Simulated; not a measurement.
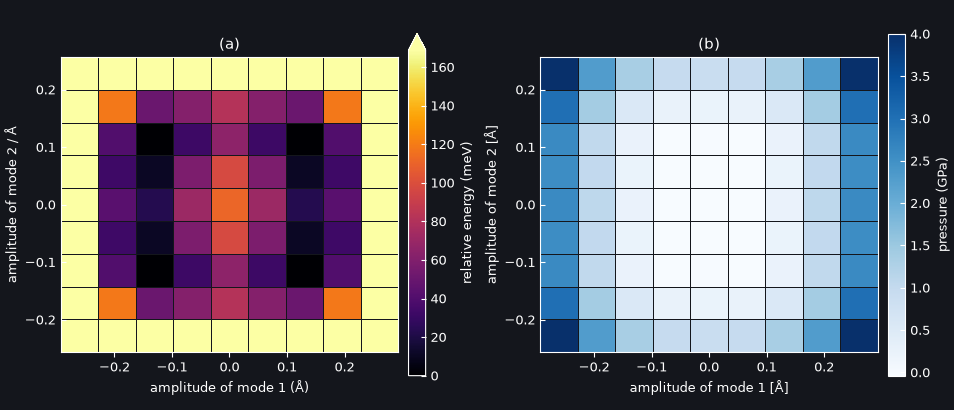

TaN (Fm-3m, No. 225; 4 atoms in the cell). The energy is mapped over two normal modes frozen in (zone-centre modes of the 4-atom cell of this scan, which folds in the wave vector (0, 1/2, 1/2) of the primitive cell). Coordinates scanned: (1) amplitude of mode 1 (273i cm⁻¹), largest displacement; (2) amplitude of mode 2 (76i cm⁻¹), largest displacement. Nothing is relaxed (the cell and all other modes fixed). The grid has 9 × 9 points; 25 points were computed and 56 follow by symmetry. Points are written as (first, second). Energies are in meV per cell, from the lowest grid point. Theory: DFT PBEsol, scalar-relativistic, plane waves, PAW. Settings: cutoff 520 eV, k-mesh 14×14×10 in the order of the run's cell vectors, gaussian smearing 0.15 eV, no spin polarisation.

Panel (a) is the energy; panel (b) is the computed pressure, in GPa.

In the figure: one coloured cell a grid point, one colour for all values above the top of the scale.

Question: How does the pressure vary over the map, and what is it at the lowest grid point?

Answer: It runs from −0.04 GPa at (−0.065 Å, −0.057 Å) to 4.00 GPa at (−0.261 Å, −0.228 Å). At the lowest grid point, (−0.131 Å, −0.114 Å), it is 0.24 GPa.

PAW datasets: the set soft_1.

Cost: the run behind this (4 atoms in its input) took 13 min on 2 threads of Intel Xeon at 2.5 GHz (Skylake/Cascade Lake). Command: `dft run input.yaml --threads 2 --pin off --max-ram 4096MiB --backend cpu --events-out ev --progress --plain --runs-dir out`. The host was shared, and the program was a development build.
